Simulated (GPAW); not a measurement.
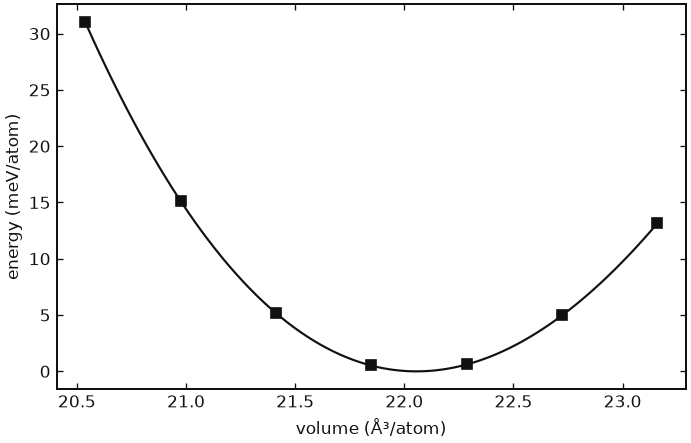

The picture above shows the energy against volume for GdS, space group Fm-3m (No. 225).

The given structure:
```cif
data_structure
_symmetry_space_group_name_H-M 'P 1'
_symmetry_Int_Tables_number 1
_cell_length_a 3.9536
_cell_length_b 3.9536
_cell_length_c 3.9536
_cell_angle_alpha 60.000
_cell_angle_beta 60.000
_cell_angle_gamma 60.000
_cell_volume 43.70
loop_
_atom_site_label
_atom_site_type_symbol
_atom_site_fract_x
_atom_site_fract_y
_atom_site_fract_z
_atom_site_occupancy
Gd1 Gd 0.00000 0.00000 0.00000 1
S1 S 0.50000 0.50000 0.50000 1
```

How it was computed, with GPAW 26.7.0: PAW DFT in plane waves, on a grid or in atomic orbitals, collinear spins; energies at scaled volumes of the given cell, shape and fractions fixed, counted from the fit's minimum, third-order Birch-Murnaghan fit. Level: PBE, collinear spin.

- k mesh: 8×8×8
- occupations: Fermi–Dirac
- smearing width: 0.05 eV
- potentials: GPAW PAW data sets (gpaw data 1.2.1)
- wave cutoff: 800 eV
- program settings: basis pw

From this curve and the settings, what does the calculation give for the pressure and cell moment at the same points?

The pressure falls from 6.90 GPa at volume 20.54 Å³/atom to −3.73 GPa at 23.16 Å³/atom, and changes sign near 22.04 Å³/atom. The cell moment stays at about 6.76 μB.

| volume (Å³/atom) | pressure (GPa) | cell moment (μB) |
| --- | --- | --- |
| 20.54 | 6.90 | 6.76 |
| 20.97 | 4.61 | 6.76 |
| 21.41 | 2.56 | 6.76 |
| 21.85 | 0.71 | 6.76 |
| 22.29 | −0.93 | 6.77 |
| 22.72 | −2.41 | 6.77 |
| 23.16 | −3.73 | 6.77 |

Limits of the calculation: compensation charges of f shells cut short.

Run time: the PBE equation of state behind this (2 atoms in its input) took 13 min on one thread of Arm Neoverse V2. The host was shared with other jobs.
